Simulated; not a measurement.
Take the following structure.

```cif
data_structure
_symmetry_space_group_name_H-M 'P 1'
_symmetry_Int_Tables_number 1
_cell_length_a 4.1408
_cell_length_b 4.1408
_cell_length_c 13.8045
_cell_angle_alpha 90.000
_cell_angle_beta 90.000
_cell_angle_gamma 90.000
_cell_volume 236.70
loop_
_atom_site_label
_atom_site_type_symbol
_atom_site_fract_x
_atom_site_fract_y
_atom_site_fract_z
_atom_site_occupancy
La1 La 0.50000 0.50000 0.75214 1
La2 La 0.50000 0.00000 0.00214 1
Ni1 Ni 0.00000 0.50000 0.91240 1
Ni2 Ni 0.50000 0.50000 0.16240 1
Si1 Si 0.00000 0.00000 0.83174 1
Si2 Si 0.00000 0.50000 0.08174 1
La3 La 0.00000 0.00000 0.25214 1
La4 La 0.00000 0.50000 0.50214 1
Ni3 Ni 0.50000 0.00000 0.41240 1
Ni4 Ni 0.00000 0.00000 0.66240 1
Si3 Si 0.50000 0.50000 0.33174 1
Si4 Si 0.50000 0.00000 0.58174 1
```

What does this file describe?

Answer. The solid is LaSiNi. It is body-centred tetragonal, space group I4_1md (No. 109). Content of the cell: 4 La, 4 Si, 4 Ni (Z = 4). About every La there are six Ni and six Si (3.03 to 3.18 Å to Ni, 3.13 Å to Si). Ni bonds to six La and three Si (3.03 to 3.18 Å to La, 2.34 to 2.35 Å to Si). The coordination shell of Si holds six La and three Ni (3.13 Å to La, 2.34 to 2.35 Å to Ni). The bonds build a three-dimensional framework.

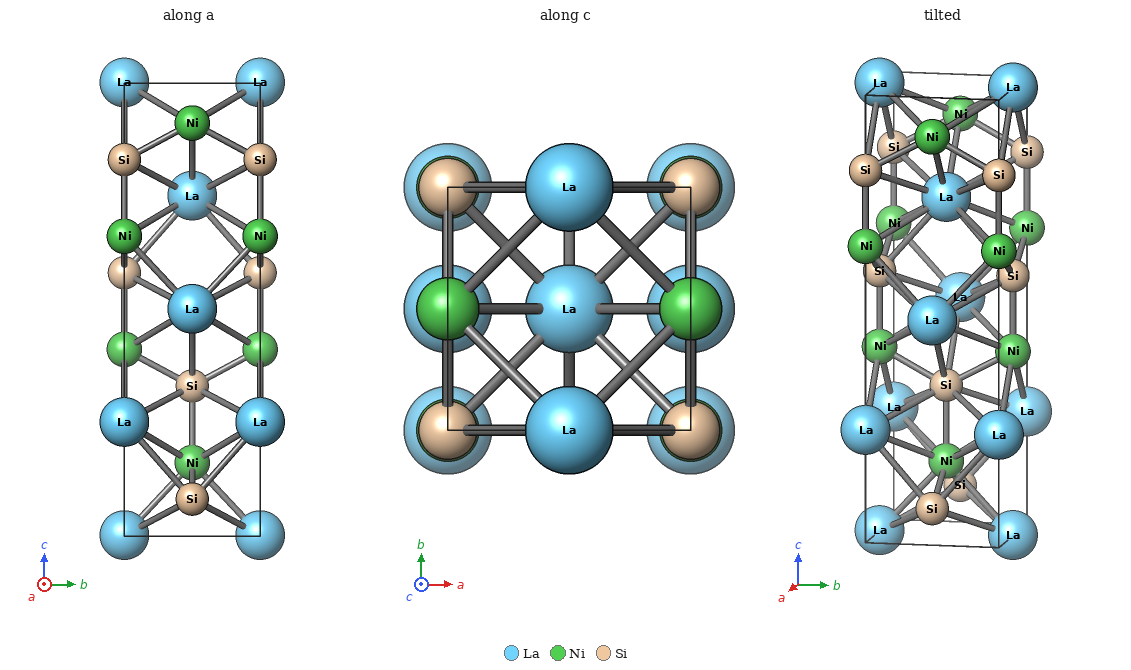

Ball-and-stick model, viewed along the a axis, along the c axis and slightly off an axis. Atoms at the boundary of the conventional unit cell (the box) are drawn once for each face, edge or corner they touch. Colours: lanthanum blue, silicon light orange, nickel green.

The structure comes from a structure listed in the Materials Project. This is the structure after a relaxation with DFT PBEsol, scalar-relativistic, plane waves, PAW.

Run time: the PBEsol cell relaxation behind this (6 atoms in its input) took 51 s on 8 threads of AMD EPYC 7B13 (Zen 3), with a peak memory of 0.9 GiB. Command: `dft run input.yaml --threads 8 --pin off --max-ram 14336MiB --backend cpu --events-out ev --progress --plain --runs-dir out`. The host was shared, so the time is rough. The program was a development build.
